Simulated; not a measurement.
System: Zr$_{8}$HS$_{24}$ (cell charge +1, with a compensating background) (cell with a defect).

The calculation's input:

```
crystal:
  lattice:
    - [5.0855086242, -7.2189369349, 0.0218585894]
    - [5.0855086242, 7.2189369349, 0.0218585894]
    - [-1.1283848065, 0.0, 8.8280334739]
  atoms:
    - { symbol: Zr, position: [0.9588803043, 0.3357314924, 0.6633039955] }
    - { symbol: Zr, position: [0.7032246763, 0.5821281857, 0.6659947803] }
    - { symbol: Zr, position: [0.4570693017, 0.8282262156, 0.6659801749] }
    - { symbol: Zr, position: [0.2107070119, 0.0839489673, 0.6633038025] }
    - { symbol: Zr, position: [0.2979012212, 0.4229471539, 0.3496520052] }
    - { symbol: Zr, position: [0.0476496217, 0.6729576642, 0.3470165769] }
    - { symbol: Zr, position: [0.7973226463, 0.9223314691, 0.3498820362] }
    - { symbol: Zr, position: [0.5479042243, 0.1726852593, 0.3470224142] }
    - { symbol: S, position: [0.2543806691, 0.6279451512, 0.1685611984] }
    - { symbol: S, position: [0.0034309598, 0.8820761731, 0.1694934675] }
    - { symbol: S, position: [0.75828491, 0.1302194596, 0.173628657] }
    - { symbol: S, position: [0.5026507026, 0.3791200989, 0.1682880026] }
    - { symbol: S, position: [0.9651960032, 0.0890890071, 0.8191795565] }
    - { symbol: S, position: [0.7550307579, 0.376647641, 0.8448228916] }
    - { symbol: S, position: [0.4765484662, 0.6015728914, 0.8317974853] }
    - { symbol: S, position: [0.2515959991, 0.8800555716, 0.8447938478] }
    - { symbol: S, position: [0.0574850364, 0.1825262034, 0.451603271] }
    - { symbol: S, position: [0.8086324716, 0.4348256286, 0.4508826889] }
    - { symbol: S, position: [0.5583013101, 0.6833218256, 0.4502424415] }
    - { symbol: S, position: [0.3098116285, 0.9336749419, 0.4508855421] }
    - { symbol: S, position: [0.1943169326, 0.572668194, 0.5586021566] }
    - { symbol: S, position: [0.9469696286, 0.8195349422, 0.5599182562] }
    - { symbol: S, position: [0.6944813788, 0.0719666065, 0.5598850963] }
    - { symbol: S, position: [0.4476394102, 0.3193878745, 0.5585970992] }
    - { symbol: S, position: [0.2201675783, 0.3452203334, 0.8240871338] }
    - { symbol: S, position: [0.9551280132, 0.5832350416, 0.8356289586] }
    - { symbol: S, position: [0.7085183875, 0.8335552298, 0.8388873377] }
    - { symbol: S, position: [0.4582012624, 0.0801474755, 0.8356019022] }
    - { symbol: S, position: [0.0504998783, 0.4245063636, 0.1717018869] }
    - { symbol: S, position: [0.7988788426, 0.6754362272, 0.1740443624] }
    - { symbol: S, position: [0.5506098289, 0.9241419259, 0.1737934993] }
    - { symbol: S, position: [0.29958923, 0.1762035419, 0.1732062888] }
    - { symbol: H, position: [0.0019698378, 0.1275598521, -0.0289674066] }
  host:
    lattice:
      - [5.0855086242, 0.0, 0.0218585894]
      - [0.0, 3.6094684674, 0.0]
      - [-1.1283848065, 0.0, 8.8280334739]
    atoms:
      - { symbol: Zr, position: [0.2834043095, 0.75, 0.6563621523] }
      - { symbol: Zr, position: [0.7165956905, 0.25, 0.3436378477] }
      - { symbol: S, position: [0.8789788711, 0.75, 0.1642378015] }
      - { symbol: S, position: [0.1210211289, 0.25, 0.8357621985] }
      - { symbol: S, position: [0.2377091577, 0.25, 0.4441787287] }
      - { symbol: S, position: [0.7622908423, 0.75, 0.5558212713] }
      - { symbol: S, position: [0.5296666838, 0.25, 0.8306170221] }
      - { symbol: S, position: [0.4703333162, 0.75, 0.1693829779] }
total_charge: 1
basis:
  ecutwfc: 420
  xc_grid: 2
kpoints:
  mp_grid: { grid: [2, 2, 2], shift: [0.5, 0.5, 0.5] }
hamiltonian:
  xc: pbe
  dispersion: d3bj
scf:
  occupations: { method: gaussian, width: 0.01 }
output:
  forces: true
  stress: false
  eigenvalues: true
  charged_corrections:
    defect_position: [0.02083333, 0.14583333, 0.11111111]
    epsilon: [[10.1837, 0.0, 0.0401], [0.0, 16.9081, 0.0], [0.0401, 0.0, 6.6528]]
  write_density: true
  write_potential: true
  elf: true
  volumetric_format: npy
relax:
  adjacent_minimum: "off"
  f_tol: 0.025
  max_steps: 45
```

Command:

```sh
dft run input.yaml --threads 4 --pin off --max-ram 10240MiB --backend cpu --events-out ev --progress --plain --runs-dir out
```

The fields are those of the run's last geometry, not of the input's.

The calculation used DFT PBE+D3(BJ), scalar-relativistic, plane waves, PAW.

What will maps of the valence pseudo-density and electron localisation function show?

S–H (1.36 Å): the density is about 1.5 e/Å³ at the midpoint; the ELF climbs to about 1 towards the hydrogen, as it does in any bond to H: a covalent bond by its length.
S–S (2.35 Å): the density is about 0.55 e/Å³ at the midpoint; the ELF peaks at about 0.65 between the atoms.
Zr–S (2.68 Å): ρ is about 0.34 e/Å³ halfway; the ELF peaks at about 0.90 in the valence shell of S, 0.8 Å from its nucleus, and is about 0.40 at the midpoint.

Does the calculation make it a metal, or give it a gap?

It has no gap at the Fermi level in this calculation.

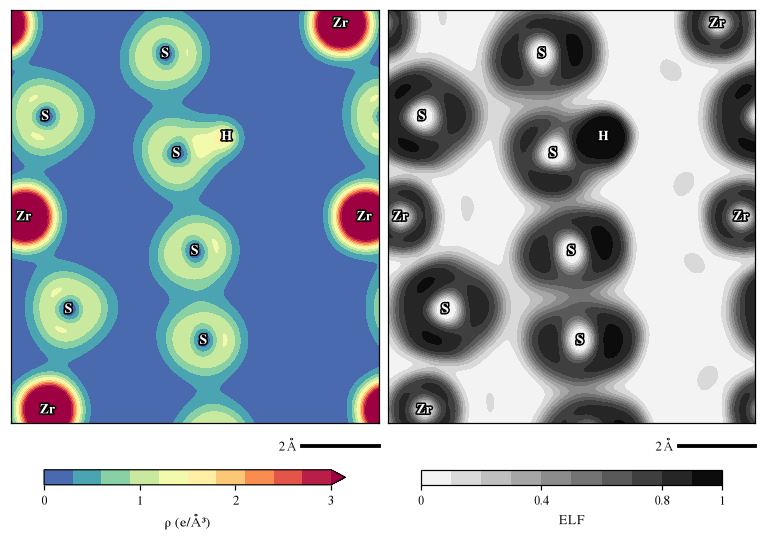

Computed valence pseudo-density and electron localisation function on the (11̄0) plane of the calculation cell, in this order. 

In a PAW calculation such maps are meaningful between the atoms, not at the nuclei.

Time and hardware: the PBE+D3(BJ) relaxation behind this (33 atoms in its input) took 84 s of wall time on 4 threads of Intel Xeon Platinum 8375C (Ice Lake), with a peak memory of 2 GiB. The machine was shared, so the time is rough. The program was a development build.
